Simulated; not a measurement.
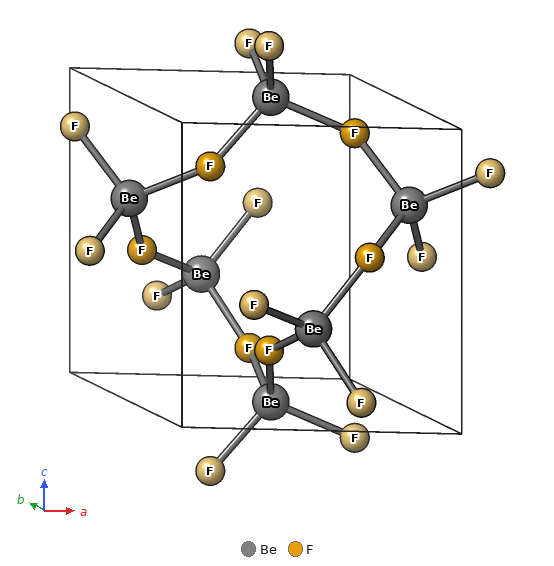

Crystal structure, ball-and-stick style, seen slightly off an axis. The conventional unit cell is drawn as a box. Atoms outside the box are added where they are bonded to one inside, in fainter colours. Cell: a = 4.70 Å, b = 4.70 Å, c = 5.20 Å, α = 90.00°, β = 90.00°, γ = 120.00°.

The picture shows an entry, possibly a prediction, of the Crystallography Open Database, scaled to 100.7 % of the listed volume; the geometry isn't optimised. It was run through an electronic-structure code as a DFT input.

Q: Summary of the structure:

A: The solid is BeF$_{2}$. Space group: P3_121 (No. 152). Lattice: primitive hexagonal. One cell contains 3 Be, 6 F, 9 atoms in all. Each Be atom has four F in a tetrahedral arrangement at about 1.5 Å around it. The F atoms are each bonded to two Be in a bent arrangement at about 1.5 Å. The bonds build a three-dimensional framework.

Level of theory and settings: unnamed code, DFT, PAW plane waves, PBE, plane waves up to 420 eV, k-grid 6×6×5, Fermi-Dirac smearing of 0.1 eV, no spin polarisation.

Q: What is the band gap, if any?

A: An insulator at this level, with a gap of 8.58 eV on the k-mesh.

Q: Give the Bader charge of each element.

A: Be +1.77 e; F -0.88 e.

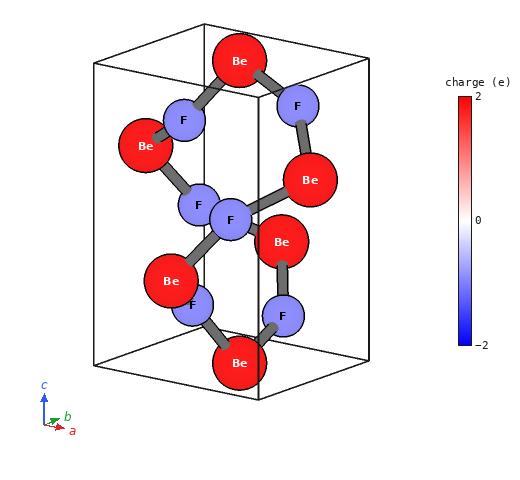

The atoms coloured by those charges. The run's cell of 9 atoms is drawn, so axes and origin can differ from the first picture.

Q: Are forces and stress small enough to call this relaxed?

A: No. The largest force is 0.36 eV/Å, on F. The pressure is 6.0 GPa, so the cell would expand.

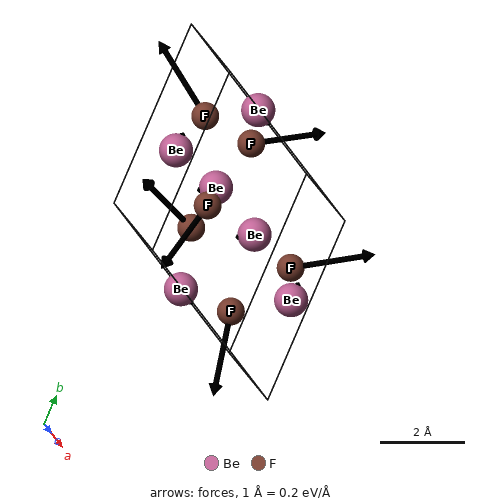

The forces as arrows. The run's cell of 9 atoms is drawn, so axes and origin can differ from the first picture.

Timing: the run behind this (9 atoms in its input) needed 2.5 min of wall time on one thread (processor not recorded). The program was a development build.
